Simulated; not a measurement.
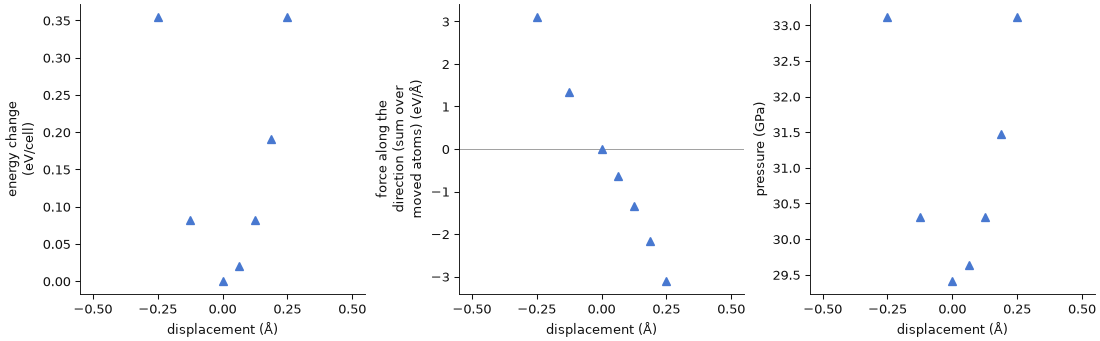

The figure shows the energy change, force along the direction (sum over moved atoms) and pressure against displacement for ZrB, space group Fm-3m (No. 225).

Starting cell:
```xyz
2
Lattice="0.0000 2.3250 2.3250 2.3250 0.0000 2.3250 2.3250 2.3250 0.0000" Properties=species:S:1:pos:R:3 pbc="T T T"
Zr    0.0000    0.0000    0.0000
B     2.3250    2.3250    2.3250
```

How it was computed, with an electronic-structure code: all atoms of one element of a crystal moved along a line, all else fixed, by plane-wave density functional theory with PAW datasets, free energies less that of the undisturbed cell, pressure positive in compression; scalar-relativistic. Level: PBEsol, no spin polarisation.

- wave cutoff: 420 eV
- k mesh: 18×18×18
- occupations: Gaussian
- smearing width: 0.15 eV
- k shift: (0, 0, 0) (mesh steps)
- start: as given
- moved element: B
- direction: (0, 0, −1) (Cartesian unit vector)

The points at displacement −0.375, −0.125, 0.25 and 0.5 follow from computed ones by symmetry.

The points at displacement −0.5000 Å, −0.3750 Å, 0.3125 Å, 0.3750 Å, 0.4375 Å and 0.5000 Å are left out of the plot. What values does the calculation give there?

| displacement (Å) | energy change (eV/cell) | force along the direction (sum over moved atoms) (eV/Å) | pressure (GPa) |
| --- | --- | --- | --- |
| −0.5000 | 1.73 | 8.4 | 44.0 |
| −0.3750 | 0.88 | 5.4 | 37.7 |
| 0.3125 | 0.58 | −4.2 | 35.2 |
| 0.3750 | 0.88 | −5.4 | 37.7 |
| 0.4375 | 1.26 | −6.7 | 40.5 |
| 0.5000 | 1.73 | −8.4 | 44.0 |

Keep in mind: reference crystal is not relaxed.

Run times: 9 of the runs behind this (PBEsol single point; inputs of 2 atoms) took 4 to 18 s of wall time each (median 12 s), on one thread of Arm Neoverse V2. Launch command: `dft run input.yaml --threads 1 --pin off --max-ram 2560MiB --backend cpu --events-out ev --progress --plain --runs-dir out`. The hosts were shared, and the program was a development build.
